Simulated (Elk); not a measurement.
# Single-point calculation, with input and output: FeNi

The run: single-point calculation of FeNi (P4/mmm, 2 atoms in the cell). Method and program: DFT, LDA (Perdew-Wang), all-electron APW+lo, Dirac cores, scalar-relativistic bands, spin-polarised (Elk 11.2.3 (patched build)).

The structure derives from an entry of the Crystallography Open Database. It belongs to a series of runs on one base structure; here: magnetic structure factors without spin-orbit coupling, Elk.

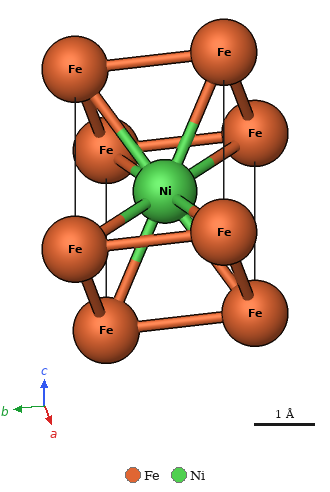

*The structure as given in the input (ball-and-stick view of the cell of the calculation, seen at an oblique angle).*

Near neighbours in the crystal (not all of them lie inside the picture): Fe has 4 Fe at 2.53 Å and 8 Ni at 2.53 Å; Ni has 8 Fe at 2.53 Å and 4 Ni at 2.53 Å.

**The input (elk.in)**
```
tasks
  0
  195
  196

xctype
  3

rgkmax
  7.5

gmaxvr
  14.0

lmaxapw
  9

lmaxo
  7

lmaxi
  2

nrmtscf
  1.5

nempty
  14

epspot
  1e-06

epsengy
  1e-05

maxscl
  160

lradstp
  4

swidth
  0.0029399

hmaxvr
  5.0

reducebf
  0.5

spinpol
  .true.

sppath
  './'

avec
  4.78667627368 0.00000000000 0.00000000000
  0.00000000000 4.78667627368 0.00000000000
  0.00000000000 0.00000000000 6.76899897841

atoms
  2
  'Fe.in'
  1
  0.000000000000 0.000000000000 0.000000000000   0.00000 0.00000 -0.50000
  'Ni.in'
  1
  0.500000000000 0.500000000000 0.500000000000   0.00000 0.00000 -0.50000

ngridk
  13 13 9
```

Run on 2 threads of Arm Neoverse V1, 24 GiB of memory available, shared host.

Launched with:
```bash
OMP_NUM_THREADS=2 elk
```

**Standard output**
```
┌─────────────────────────────────┐
│ Elk code version 11.2.3 started │
└─────────────────────────────────┘

┌──────────────────┐
│ Current task : 0 │
└──────────────────┘

Warning(gndstate): core states of species 2 leak from the muffin-tin :   0.8347792724E-03

┌────────────────────┐
│ Current task : 195 │
└────────────────────┘

Info(sfacrho): density structure factors written to SFACRHO.OUT

 Energy window :   -1100000.000       1100000.000

┌────────────────────┐
│ Current task : 196 │
└────────────────────┘

Info(sfacmag): magnetic structure factors written to SFACMAG_j.OUT
 for magnetic components j =  1
 (this corresponds to the z-component of the magnetisation)

 Energy window :   -1100000.000       1100000.000

┌──────────────────┐
│ Elk code stopped │
└──────────────────┘
```

**INFO.OUT (set-up, first and last loops)**
```
┌─────────────────────────┐
│ Elk code version 11.2.3 │
└─────────────────────────┘

All units are atomic (Hartree, Bohr, etc.)

┌─────────────────────────────────────────────────┐
│ Ground-state run starting from atomic densities │
└─────────────────────────────────────────────────┘

Lattice vectors :
   4.786676274       0.000000000       0.000000000
   0.000000000       4.786676274       0.000000000
   0.000000000       0.000000000       6.768998978

Reciprocal lattice vectors :
   1.312640536       0.000000000       0.000000000
   0.000000000       1.312640536       0.000000000
   0.000000000       0.000000000      0.9282296137

Unit cell volume      :    155.0931305
Brillouin zone volume :    1.599362993

Muffin-tin inner radius fraction :   0.1000000000E-01

Nuclei treated as point charges

Species : 1 (Fe)
 parameters loaded from : Fe.in
 name : iron
 nuclear charge    :   -26.00000000
 electronic charge :    26.00000000
 atomic mass :    101799.2075
 muffin-tin radius :    2.200000000
 number of radial points in muffin-tin :    749
 inner part over the whole radius :   0.9188483670E-02
 number on inner part of muffin-tin    :    529
 approximate nuclear radius :   0.7160107270E-04
 number of mesh points to nuclear radius :    264
 atomic positions (lattice), magnetic fields (Cartesian) :
  1 :   0.00000000  0.00000000  0.00000000    0.00000000  0.00000000 -0.50000000

Species : 2 (Ni)
 parameters loaded from : Ni.in
 name : nickel
 nuclear charge    :   -28.00000000
 electronic charge :    28.00000000
 atomic mass :    106991.5231
 muffin-tin radius :    2.200000000
 number of radial points in muffin-tin :    749
 inner part over the whole radius :   0.9899852430E-02
 number on inner part of muffin-tin    :    533
 approximate nuclear radius :   0.7325707712E-04
 number of mesh points to nuclear radius :    266
 atomic positions (lattice), magnetic fields (Cartesian) :
  1 :   0.50000000  0.50000000  0.50000000    0.00000000  0.00000000 -0.50000000

Total number of atoms per unit cell :    2
Total muffin-tin volume :    89.20447620
 ratio of muffin-tin to unit cell volume :   0.5751671650

Spin treatment :
 spin-polarised
 global magnetic field (Cartesian) :    0.000000000       0.000000000       0.000000000
 collinear magnetisation in z-direction

Number of Bravais lattice symmetries :   16
Number of crystal symmetries         :   16
Crystal has inversion symmetry
Real symmetric eigensolver will be used

k-point grid :     13    13     9
k-point offset :    0.000000000       0.000000000       0.000000000
k-point set is reduced with full crystal symmetry group
Total number of k-points :      140

Muffin-tin radius times maximum |G+k| :    7.500000000
 using average radius
Maximum |G+k| for APW functions       :    3.409090909
Maximum (1/2)|G+k|²                   :    5.810950413
Maximum |G| for potential and density :    14.00000000
Constant for pseudocharge density :    8
 order of it for each species :   15  15
 order of it for pair densities of each species (exact exchange by exxq0 0: 16) :   11  11
Radial integration step length :    4

G-vector grid sizes :     24    24    32
Number of G-vectors :     7219

Maximum angular momentum used for
 APW functions            :    9
 outer part of muffin-tin :    7
 inner part of muffin-tin :    2

Total nuclear charge    :   -54.00000000
Total core charge       :    22.00000000
Total valence charge    :    32.00000000
Total excess charge     :    0.000000000
Total electronic charge :    54.00000000

Effective Wigner radius, rₛ :   0.8817999388

Number of empty states         :     28
Total number of valence states :     90
Total number of core states    :     22

Third-order local-orbitals added for an l without core states : T
Total number of local-orbitals :     45

Exchange-correlation functional :      3     0     0
 Perdew-Wang/Ceperley-Alder, Phys. Rev. B 45, 13244 (1992)
 gradient requirement :    0
 local density approximation (LDA)

Smearing type :    3
 Fermi-Dirac
Smearing width :   0.2939900000E-02
Effective electronic temperature (K) :    928.3469954

Mixing type :    3
 Broyden mixing, J. Phys. A: Math. Gen. 17, L317 (1984)

Kohn-Sham potential initialised from atomic data

┌──────────────────────────────┐
│ Self-consistent loop started │
└──────────────────────────────┘

┌─────────────────┐
│ Loop number : 1 │
└─────────────────┘

Energies :
 Fermi                       :     0.21426176621203
 sum of occupied eigenvalues :     -1611.2291771293
 electron kinetic            :      2825.3869860068
 core electron kinetic       :      2528.6422654064
 Coulomb                     :     -5500.1023756629
 Coulomb potential           :     -4284.7546222035
 nuclear-nuclear             :     -494.08974859910
 electron-nuclear            :     -5745.5926064816
 Hartree                     :      739.57997941783
 Madelung                    :     -3357.7250645612
 xc potential                :     -151.64156058845
 xc effective B-field        :    -0.16380549099330
 external B-field            :      0.0000000000000
 exchange                    :     -109.85464959432
 correlation                 :     -4.6657084890969
 electron entropic           :    -0.14443672046227E-02
 total energy                :     -2789.2371921067
 (external B-field energy excluded from total)

Charges :
 core                        :    22.00000000
 valence                     :    32.00000000
 interstitial                :    2.656915757
 muffin-tins (core leakage)
  species : 1 (Fe)
   atom 1                    :    24.61113013     ( -0.7572774248E-06)
  species : 2 (Ni)
   atom 1                    :    26.73195411     (  0.8498933376E-03)
 total in muffin-tins        :    51.34308424
 total calculated charge     :    53.99855837
 total charge                :    54.00000000
 error                       :   0.1441634259E-02

Moments :
 interstitial                :  -0.9924236581E-01
 muffin-tins
  species : 1 (Fe)
   atom 1                    :    2.514480378
  species : 2 (Ni)
   atom 1                    :    1.327467914
 total in muffin-tins        :    3.841948292
 total moment                :    3.742705927

┌─────────────────┐
│ Loop number : 2 │
└─────────────────┘

Energies :
 Fermi                       :     0.21461305349293
 sum of occupied eigenvalues :     -1611.2244848314
 electron kinetic            :      2825.5206096895
 core electron kinetic       :      2528.6283982338
 Coulomb                     :     -5500.2495805409
 Coulomb potential           :     -4284.6662884549
 nuclear-nuclear             :     -494.08974859910
 electron-nuclear            :     -5745.9758297592
 Hartree                     :      739.81599781737
 Madelung                    :     -3357.9164363135
 xc potential                :     -151.86002722733
 xc effective B-field        :    -0.16367234744218
 external B-field            :      0.0000000000000
 exchange                    :     -109.86767467910
 correlation                 :     -4.6660598815543
 electron entropic           :    -0.14388548127469E-02
 total energy                :     -2789.2641442669
 (external B-field energy excluded from total)

Charges :
 core                        :    22.00000000
 valence                     :    32.00000000
 interstitial                :    2.652056984
 muffin-tins (core leakage)
  species : 1 (Fe)
   atom 1                    :    24.59886575     ( -0.7572776788E-06)
  species : 2 (Ni)
   atom 1                    :    26.74907726     (  0.8488469140E-03)
 total in muffin-tins        :    51.34794302
 total calculated charge     :    53.99856046
 total charge                :    54.00000000
 error                       :   0.1439537798E-02

Moments :
 interstitial                :  -0.9840553757E-01
 muffin-tins
  species : 1 (Fe)
   atom 1                    :    2.523065694
  species : 2 (Ni)
   atom 1                    :    1.310455357
 total in muffin-tins        :    3.833521051
 total moment                :    3.735115513

RMS change in Kohn-Sham potential (target) :   0.2985241822     (  0.1000000000E-05)
Absolute change in total energy (target)   :   0.2695216017E-01 (  0.1000000000E-04)

[... loops left out ...]

┌──────────────────┐
│ Loop number : 24 │
└──────────────────┘

Energies :
 Fermi                       :     0.30162672900656
 sum of occupied eigenvalues :     -1606.4536779217
 electron kinetic            :      2828.9037265019
 core electron kinetic       :      2529.1307025067
 Coulomb                     :     -5503.1001111317
 Coulomb potential           :     -4283.4125361157
 nuclear-nuclear             :     -494.08974859910
 electron-nuclear            :     -5753.0008836634
 Hartree                     :      743.99052113078
 Madelung                    :     -3361.3938430739
 xc potential                :     -151.80537260816
 xc effective B-field        :    -0.13949554854437
 external B-field            :      0.0000000000000
 exchange                    :     -110.10240618328
 correlation                 :     -4.6746154665530
 electron entropic           :    -0.10847880092317E-02
 total energy                :     -2788.9744910677
 (external B-field energy excluded from total)

Charges :
 core                        :    22.00000000
 valence                     :    32.00000000
 interstitial                :    2.536164658
 muffin-tins (core leakage)
  species : 1 (Fe)
   atom 1                    :    24.57782193     ( -0.7572780003E-06)
  species : 2 (Ni)
   atom 1                    :    26.88601341     (  0.8347792096E-03)
 total in muffin-tins        :    51.46383534
 total calculated charge     :    53.99856904
 total charge                :    54.00000000
 error                       :   0.1430962819E-02

Moments :
 interstitial                :  -0.4923341831E-01
 muffin-tins
  species : 1 (Fe)
   atom 1                    :    2.595078747
  species : 2 (Ni)
   atom 1                    :   0.6633977471
 total in muffin-tins        :    3.258476494
 total moment                :    3.209243076

RMS change in Kohn-Sham potential (target) :   0.3555679531E-06 (  0.1000000000E-05)
Absolute change in total energy (target)   :   0.2821715498E-05 (  0.1000000000E-04)

Convergence targets achieved

┌──────────────────┐
│ Loop number : 25 │
└──────────────────┘

Energies :
 Fermi                       :     0.30162724702547
 sum of occupied eigenvalues :     -1606.4536729997
 electron kinetic            :      2828.9037314896
 core electron kinetic       :      2529.1307045552
 Coulomb                     :     -5503.1001139117
 Coulomb potential           :     -4283.4125352064
 nuclear-nuclear             :     -494.08974859910
 electron-nuclear            :     -5753.0008893455
 Hartree                     :      743.99052403287
 Madelung                    :     -3361.3938463086
 xc potential                :     -151.80537055199
 xc effective B-field        :    -0.13949812353652
 external B-field            :      0.0000000000000
 exchange                    :     -110.10240780106
 correlation                 :     -4.6746152677647
 electron entropic           :    -0.10847778381154E-02
 total energy                :     -2788.9744902688
 (external B-field energy excluded from total)

Charges :
 core                        :    22.00000000
 valence                     :    32.00000000
 interstitial                :    2.536165054
 muffin-tins (core leakage)
  species : 1 (Fe)
   atom 1                    :    24.57782066     ( -0.7572779026E-06)
  species : 2 (Ni)
   atom 1                    :    26.88601429     (  0.8347792724E-03)
 total in muffin-tins        :    51.46383495
 total calculated charge     :    53.99856904
 total charge                :    54.00000000
 error                       :   0.1430961507E-02

Moments :
 interstitial                :  -0.4923437877E-01
 muffin-tins
  species : 1 (Fe)
   atom 1                    :    2.595103801
  species : 2 (Ni)
   atom 1                    :   0.6634003495
 total in muffin-tins        :    3.258504151
 total moment                :    3.209269772

┌──────────────────────────────┐
│ Self-consistent loop stopped │
└──────────────────────────────┘

Warning : core states of species 2 leak from the muffin-tin :   0.8347792724E-03

Wrote STATE.OUT
```

**File SYMCRYS.OUT**
```
(translation vectors and rotation matrices are in lattice coordinates)

  16 : nsymcrys

Crystal symmetry :    1
 spatial translation :
   0.000000000       0.000000000       0.000000000
 spatial rotation :
   1   0   0
   0   1   0
   0   0   1
 global spin rotation :
   1   0   0
   0   1   0
   0   0   1

Crystal symmetry :    2
 spatial translation :
   0.000000000       0.000000000       0.000000000
 spatial rotation :
  -1   0   0
   0  -1   0
   0   0  -1
 global spin rotation :
   1   0   0
   0   1   0
   0   0   1

Crystal symmetry :    3
 spatial translation :
   0.000000000       0.000000000       0.000000000
 spatial rotation :
  -1   0   0
   0   1   0
   0   0  -1
 global spin rotation :
   1   0   0
   0   1   0
   0   0   1

Crystal symmetry :    4
 spatial translation :
   0.000000000       0.000000000       0.000000000
 spatial rotation :
  -1   0   0
   0   1   0
   0   0   1
 global spin rotation :
   1   0   0
   0   1   0
   0   0   1

Crystal symmetry :    5
 spatial translation :
   0.000000000       0.000000000       0.000000000
 spatial rotation :
   0  -1   0
  -1   0   0
   0   0  -1
 global spin rotation :
   1   0   0
   0   1   0
   0   0   1

Crystal symmetry :    6
 spatial translation :
   0.000000000       0.000000000       0.000000000
 spatial rotation :
   0  -1   0
  -1   0   0
   0   0   1
 global spin rotation :
   1   0   0
   0   1   0
   0   0   1

Crystal symmetry :    7
 spatial translation :
   0.000000000       0.000000000       0.000000000
 spatial rotation :
   0  -1   0
   1   0   0
   0   0  -1
 global spin rotation :
   1   0   0
   0   1   0
   0   0   1

Crystal symmetry :    8
 spatial translation :
   0.000000000       0.000000000       0.000000000
 spatial rotation :
   0  -1   0
   1   0   0
   0   0   1
 global spin rotation :
   1   0   0
   0   1   0
   0   0   1

Crystal symmetry :    9
 spatial translation :
   0.000000000       0.000000000       0.000000000
 spatial rotation :
   0   1   0
  -1   0   0
   0   0  -1
 global spin rotation :
   1   0   0
   0   1   0
   0   0   1

Crystal symmetry :   10
 spatial translation :
   0.000000000       0.000000000       0.000000000
 spatial rotation :
   0   1   0
  -1   0   0
   0   0   1
 global spin rotation :
   1   0   0
   0   1   0
   0   0   1

Crystal symmetry :   11
 spatial translation :
   0.000000000       0.000000000       0.000000000
 spatial rotation :
   0   1   0
   1   0   0
   0   0  -1
 global spin rotation :
   1   0   0
   0   1   0
   0   0   1

Crystal symmetry :   12
 spatial translation :
   0.000000000       0.000000000       0.000000000
 spatial rotation :
   0   1   0
   1   0   0
   0   0   1
 global spin rotation :
   1   0   0
   0   1   0
   0   0   1

Crystal symmetry :   13
 spatial translation :
   0.000000000       0.000000000       0.000000000
 spatial rotation :
   1   0   0
   0  -1   0
   0   0  -1
 global spin rotation :
   1   0   0
   0   1   0
   0   0   1

Crystal symmetry :   14
 spatial translation :
   0.000000000       0.000000000       0.000000000
 spatial rotation :
   1   0   0
   0  -1   0
   0   0   1
 global spin rotation :
   1   0   0
   0   1   0
   0   0   1

Crystal symmetry :   15
 spatial translation :
   0.000000000       0.000000000       0.000000000
 spatial rotation :
   1   0   0
   0   1   0
   0   0  -1
 global spin rotation :
   1   0   0
   0   1   0
   0   0   1

Crystal symmetry :   16
 spatial translation :
   0.000000000       0.000000000       0.000000000
 spatial rotation :
  -1   0   0
   0  -1   0
   0   0   1
 global spin rotation :
   1   0   0
   0   1   0
   0   0   1
```

**File EVALCORE.OUT**
```
Species :    1 (Fe), atom :    1
 n =  1, l =  0, k =  1 :   -256.0121981
 n =  2, l =  0, k =  1 :   -29.47918084
 n =  2, l =  1, k =  1 :   -25.38005083
 n =  2, l =  1, k =  2 :   -24.92245257

Species :    2 (Ni), atom :    1
 n =  1, l =  0, k =  1 :   -300.5035153
 n =  2, l =  0, k =  1 :   -35.40011372
 n =  2, l =  1, k =  1 :   -30.84541143
 n =  2, l =  1, k =  2 :   -30.20433098
 n =  3, l =  0, k =  1 :   -3.461802392
```

**File LINENGY.OUT**
```
Species : 1 (Fe), atom : 1
 APW functions :
  l = 0, energy derivative = 0 :   0.1500000000
  l = 1, energy derivative = 0 :   0.1500000000
  l = 2, energy derivative = 0 :   0.1500000000
  l = 3, energy derivative = 0 :   0.1500000000
  l = 4, energy derivative = 0 :   0.1500000000
  l = 5, energy derivative = 0 :   0.1500000000
  l = 6, energy derivative = 0 :   0.1500000000
  l = 7, energy derivative = 0 :   0.1500000000
  l = 8, energy derivative = 0 :   0.1500000000
  l = 9, energy derivative = 0 :   0.1500000000
 local-orbital functions :
  l.o. = 1, l = 0, energy derivative = 0 :   0.1500000000
  l.o. = 1, l = 0, energy derivative = 1 :   0.1500000000
  l.o. = 2, l = 1, energy derivative = 0 :   0.1500000000
  l.o. = 2, l = 1, energy derivative = 1 :   0.1500000000
  l.o. = 3, l = 2, energy derivative = 0 :   0.1500000000
  l.o. = 3, l = 2, energy derivative = 1 :   0.1500000000
  l.o. = 4, l = 0, energy derivative = 0 :   0.1500000000
  l.o. = 4, l = 0, energy derivative = 0 :   -2.862763750
  l.o. = 5, l = 1, energy derivative = 0 :   0.1500000000
  l.o. = 5, l = 1, energy derivative = 0 :   -1.630069169
  l.o. = 6, l = 2, energy derivative = 0 :   0.1500000000
  l.o. = 6, l = 2, energy derivative = 0 :   0.3073247666
  l.o. = 7, l = 2, energy derivative = 0 :   0.1500000000
  l.o. = 7, l = 2, energy derivative = 1 :   0.1500000000
  l.o. = 7, l = 2, energy derivative = 2 :   0.1500000000

Species : 2 (Ni), atom : 1
 APW functions :
  l = 0, energy derivative = 0 :   0.1500000000
  l = 1, energy derivative = 0 :   0.1500000000
  l = 2, energy derivative = 0 :   0.1500000000
  l = 3, energy derivative = 0 :   0.1500000000
  l = 4, energy derivative = 0 :   0.1500000000
  l = 5, energy derivative = 0 :   0.1500000000
  l = 6, energy derivative = 0 :   0.1500000000
  l = 7, energy derivative = 0 :   0.1500000000
  l = 8, energy derivative = 0 :   0.1500000000
  l = 9, energy derivative = 0 :   0.1500000000
 local-orbital functions :
  l.o. = 1, l = 0, energy derivative = 0 :   0.1500000000
  l.o. = 1, l = 0, energy derivative = 1 :   0.1500000000
  l.o. = 2, l = 1, energy derivative = 0 :   0.1500000000
  l.o. = 2, l = 1, energy derivative = 1 :   0.1500000000
  l.o. = 3, l = 2, energy derivative = 0 :   0.1500000000
  l.o. = 3, l = 2, energy derivative = 1 :   0.1500000000
  l.o. = 4, l = 1, energy derivative = 0 :   0.1500000000
  l.o. = 4, l = 1, energy derivative = 0 :   -2.021847634
  l.o. = 5, l = 2, energy derivative = 0 :   0.1500000000
  l.o. = 5, l = 2, energy derivative = 0 :   0.2668857933
  l.o. = 6, l = 2, energy derivative = 0 :   0.1500000000
  l.o. = 6, l = 2, energy derivative = 1 :   0.1500000000
  l.o. = 6, l = 2, energy derivative = 2 :   0.1500000000
```

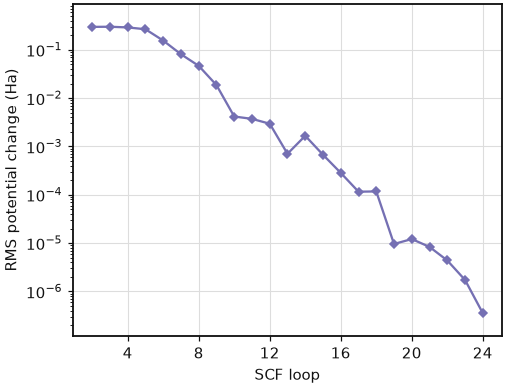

*Convergence of the self-consistent field: RMS potential change against the SCF loop.*

The residual comes down, with one marked jump up, by a factor of about 2.5, at step 14.

**Results in brief**

- outcome: converged
- space group (tolerance 0.01 Å): P4/mmm (123)
- total energy: −2788.974490 hartree
- Fermi energy: 0.301627 hartree
- wall time: 1.9 min (CPU time 3.7 min)
- peak memory: 0.1 GiB

**Notes**

The electronic state found may not be the lowest one. The program warns: core states of species 2 leak from the muffin-tin.
